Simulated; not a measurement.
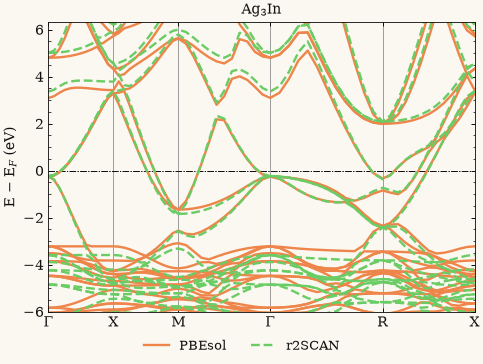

Band structures of Ag3In, space group Pm-3m, 4 atoms in the cell (cubic a = 4.144 Å), by two methods on the same cell. Each is counted from its own Fermi level.

How do the methods compare?

Both give a metal. Levels within 1 eV of the Fermi level differ by 0.04 eV on average and by 0.12 eV at most (at R). Filled levels 1 to 5 eV under it lie 0.33 eV higher on average in PBEsol than in r2SCAN.

Settings. PBEsol: all-electron LAPW, no spin polarisation, no spin-orbit coupling, 7×7×7 k mesh, Fermi-Dirac smearing of 0.05 eV. r2SCAN: all-electron LAPW, no spin polarisation, no spin-orbit coupling, 7×7×7 k mesh, Fermi-Dirac smearing of 0.05 eV.

Spin-orbit coupling is left out, which matters for In.

Wall time of the runs with 4 atoms in the input: PBEsol band structure, 29 s; r2SCAN band structure, 35 s. They ran on 2 threads of Arm Neoverse N1. Each time covers all that its run computed. The hosts were shared with other jobs. The program was a development build.
